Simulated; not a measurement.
# TaN: single-point calculation (part 1 of 3)

- system: TaN (8 atoms in the cell)
- method: DFT LDA, scalar-relativistic, plane waves, PAW, spin-polarised

The structure derives from an entry of the Crystallography Open Database. It belongs to a series of runs on one base structure; here: random orbitals: random, high filling. Figures and captions count atoms from 1; the log counts them from 0 in places.

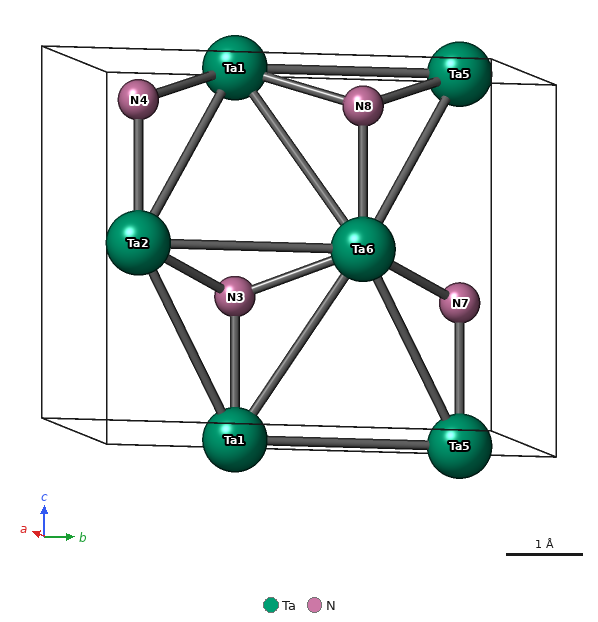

Figure 1. The input geometry (ball-and-stick view of the cell of the calculation, seen at an oblique angle; atoms are numbered from 1 in the order of the input). An atom can appear more than once, as a periodic image.

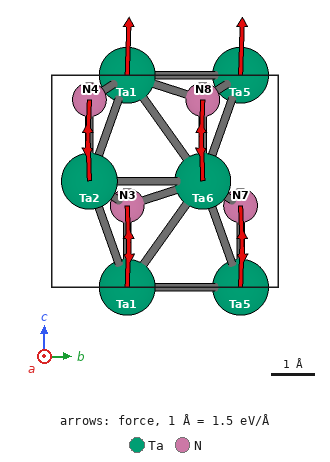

Figure 2. Forces on the atoms as red arrows (ball-and-stick view of the cell of the calculation, along the a axis; atoms are numbered from 1 in the order of the input). The largest act on all 4 N atoms (2.06 eV/Å); all 4 Ta atoms (2.05 eV/Å). The geometry is not a stationary point of this energy.

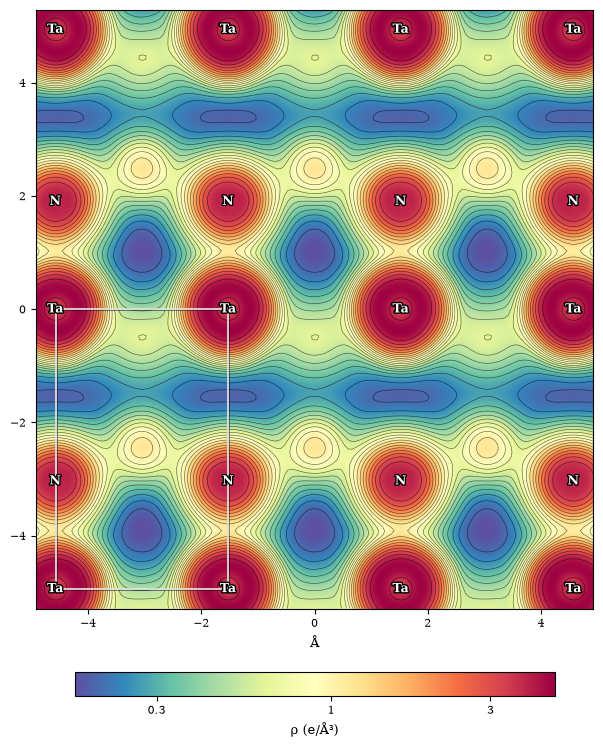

Figure 3. Valence charge density (pseudo) on the (010) plane of the calculation cell. The section cuts through Ta and N sites. Ta–Ta (3.05 Å): ρ at the midpoint is about 0.44 e/Å³. Ta–N (1.90 Å): ρ is about 1.2 e/Å³ halfway. Away from the nuclei the density in this plane falls to 0.17 e/Å³ at its lowest. In a PAW calculation such maps are meaningful between the atoms, not at the nuclei.

The input that produced these results follows, with the program's output.

**Input file**
```yaml
crystal:
  lattice:
    - [3.05000204, 0.0, 0.0]
    - [-3.05000204, 5.2827585, 0.0]
    - [0.0, 0.0, 4.94000153]
  atoms:
    - { symbol: Ta, position: [0.3333333333, 0.3333333334, 0.0], spin: 2.0 }
    - { symbol: Ta, position: [0.6666666667, 0.1666666666, 0.5], spin: 2.0 }
    - { symbol: "N", position: [0.3333333333, 0.3333333334, 0.385] }
    - { symbol: "N", position: [0.6666666667, 0.1666666666, 0.885] }
    - { symbol: Ta, position: [0.3333333333, 0.8333333333, 0.0], spin: -2.0 }
    - { symbol: Ta, position: [0.6666666667, 0.6666666666, 0.5], spin: -2.0 }
    - { symbol: "N", position: [0.3333333333, 0.8333333333, 0.385] }
    - { symbol: "N", position: [0.6666666667, 0.6666666666, 0.885] }
basis:
  ecutwfc: 420
  ecutrho_ratio: 4
kpoints:
  mp_grid: { grid: [7, 7, 4] }
hamiltonian:
  xc: lda
  hubbard:
    sites:
      - { site: 0, l: d, u_eff: 0.0, starting_ns: [{ spin: up, occupation_matrix: s0up }, { spin: down, occupation_matrix: s0down }] }
      - { site: 1, l: d, u_eff: 0.0, starting_ns: [{ spin: up, occupation_matrix: s1up }, { spin: down, occupation_matrix: s1down }] }
      - { site: 4, l: d, u_eff: 0.0, starting_ns: [{ spin: up, occupation_matrix: s4up }, { spin: down, occupation_matrix: s4down }] }
      - { site: 5, l: d, u_eff: 0.0, starting_ns: [{ spin: up, occupation_matrix: s5up }, { spin: down, occupation_matrix: s5down }] }
    occupation_matrices:
      s0up:
        matrix:
          - [0.91633, -0.06154, 0.11794, -0.1681, -0.04643]
          - [-0.06154, 0.0249, -0.00925, 0.00382, 0.02733]
          - [0.11794, -0.00925, 0.03746, -0.00905, -0.04697]
          - [-0.1681, 0.00382, -0.00905, 0.13944, -0.26617]
          - [-0.04643, 0.02733, -0.04697, -0.26617, 0.88187]
      s0down:
        matrix:
          - [0.02, 0.0, 0.0, 0.0, 0.0]
          - [0.0, 0.02, 0.0, 0.0, 0.0]
          - [0.0, 0.0, 0.02, 0.0, 0.0]
          - [0.0, 0.0, 0.0, 0.02, 0.0]
          - [0.0, 0.0, 0.0, 0.0, 0.02]
      s1up:
        matrix:
          - [0.19861, -0.27496, 0.04657, 0.12507, 0.21064]
          - [-0.27496, 0.66112, 0.22905, 0.06158, -0.25724]
          - [0.04657, 0.22905, 0.44729, 0.38338, 0.14743]
          - [0.12507, 0.06158, 0.38338, 0.40394, 0.22566]
          - [0.21064, -0.25724, 0.14743, 0.22566, 0.28902]
      s1down:
        matrix:
          - [0.02, 0.0, 0.0, 0.0, 0.0]
          - [0.0, 0.02, 0.0, 0.0, 0.0]
          - [0.0, 0.0, 0.02, 0.0, 0.0]
          - [0.0, 0.0, 0.0, 0.02, 0.0]
          - [0.0, 0.0, 0.0, 0.0, 0.02]
      s4up:
        matrix:
          - [0.02, 0.0, 0.0, 0.0, 0.0]
          - [0.0, 0.02, 0.0, 0.0, 0.0]
          - [0.0, 0.0, 0.02, 0.0, 0.0]
          - [0.0, 0.0, 0.0, 0.02, 0.0]
          - [0.0, 0.0, 0.0, 0.0, 0.02]
      s4down:
        matrix:
          - [0.68585, 0.07659, -0.31825, 0.09502, -0.27024]
          - [0.07659, 0.05253, -0.0088, 0.15446, -0.00664]
          - [-0.31825, -0.0088, 0.2047, 0.12284, 0.15781]
          - [0.09502, 0.15446, 0.12284, 0.90206, 0.10934]
          - [-0.27024, -0.00664, 0.15781, 0.10934, 0.15486]
      s5up:
        matrix:
          - [0.02, 0.0, 0.0, 0.0, 0.0]
          - [0.0, 0.02, 0.0, 0.0, 0.0]
          - [0.0, 0.0, 0.02, 0.0, 0.0]
          - [0.0, 0.0, 0.0, 0.02, 0.0]
          - [0.0, 0.0, 0.0, 0.0, 0.02]
      s5down:
        matrix:
          - [0.64178, -0.39836, -0.0373, 0.05497, -0.20243]
          - [-0.39836, 0.35194, 0.16291, 0.14117, 0.00099]
          - [-0.0373, 0.16291, 0.27411, 0.31629, -0.22104]
          - [0.05497, 0.14117, 0.31629, 0.43038, -0.31378]
          - [-0.20243, 0.00099, -0.22104, -0.31378, 0.30179]
    ns_hold: { iters: 12 }
scf:
  occupations: { method: gaussian, width: 0.05 }
  lower_state_search: "off"
  max_iter: 150
output:
  forces: true
  stress: true
  eigenvalues: true
  populations: true
  hubbard:
    sites:
      - { site: 0, l: d }
      - { site: 1, l: d }
      - { site: 4, l: d }
      - { site: 5, l: d }
  write_density: true
  write_potential: true
  elf: true
  volumetric_format: npy
magnetization:
  spin_polarized: true
```

Command:
```bash
dft run input.yaml --threads 4 --pin off --max-ram 6144MiB --backend cpu --events-out ev --progress --plain --runs-dir out
```

**Log**
```
Warning: crystal.symmetry: narrowed to the stabiliser of the occupation matrices — unitary ops 4 → 1, anti-unitary 4 → 0; lowered by the specified shells (site 0, l: d), (site 1, l: d), (site 4, l: d), (site 5, l: d); largest admitted image defect 4.4e-16, smallest excluded 6.1e-1 — at a splitting's scale: the group the occupation matrices' own texture admits
Ta: projections on atomic orbitals take those of the free atom [Kr 4d10 4f14] 5s2 5p6 5d3 6s2, of charge +0.00 (hamiltonian.pseudopotentials.projection_atoms); the dataset's partial waves leave at most 6.0e-5 of an orbital's norm unspanned inside its sphere
N: projections on atomic orbitals take those of the free atom [He] 2s2 2p3, of charge +0.00 (hamiltonian.pseudopotentials.projection_atoms); the dataset's partial waves leave at most 9.3e-9 of an orbital's norm unspanned inside its sphere
Engine: dft, aarch64-unknown-linux-gnu
Pseudopotentials: kind: paw
Pseudopotential: Ta, paw, valence charge 13, recommended cutoff 420 eV (normal), Ta.paw
Pseudopotential: N, paw, valence charge 5, recommended cutoff 420 eV (normal), N.paw
Functional definition: SPW92
  exchange = slater_x
  correlation = pw_c
Crystal: 8 atoms, lattice volume = 79.595 Å³
Basis set: ecut = 420 eV, 1571 PW (Γ)
Bands: 48, of which v1, the nominal top of the filled ones, is band 36 counted from 1 (35 counted from 0)
Symmetry: 1 space group operations
k-points: 99 of 196 (time reversal used)
Non-local potential: Ta, projectors of the file, l = 0: 3, l = 1: 2, l = 2: 2, l = 3: 1
Non-local potential: N, projectors of the file, l = 0: 2, l = 1: 2, l = 2: 1
PAW form: soft (Blöchl's): semilocal exchange-correlation on the pseudo side does not see the compensation charge
PAW frozen core: Ta, regenerated for the run's functional, and the local potential with it (the file was generated under x = pbe(κ = 0.804, μ = 0.2195149727645171), c = pbe(β = 0.06672455060314922))
PAW frozen core: N, regenerated for the run's functional, and the local potential with it (the file was generated under x = pbe(κ = 0.804, μ = 0.2195149727645171), c = pbe(β = 0.06672455060314922))
PAW one-centre angular grid: Ta, 590 points (default); XC on 64 Gauss nodes
PAW one-centre angular grid: N, 110 points (default); XC on 64 Gauss nodes
Initial density: superposition of atomic densities (chi_scale 0.1, normalization cell, long waves kept (reshape's long-wave potential 0.00 eV rms))
Starting moments: Σ|m| = 8 μB on 4 of 8 sites
Initial wavefunctions: pseudopotential atomic-orbital guess
Functional: x = slater, c = lda
```

The run behind this (8 atoms in its input) needed 1.7 min on 4 threads of Arm Neoverse V2, with a peak memory of 0.92 GiB. The host was shared with other jobs. The program was a development build.
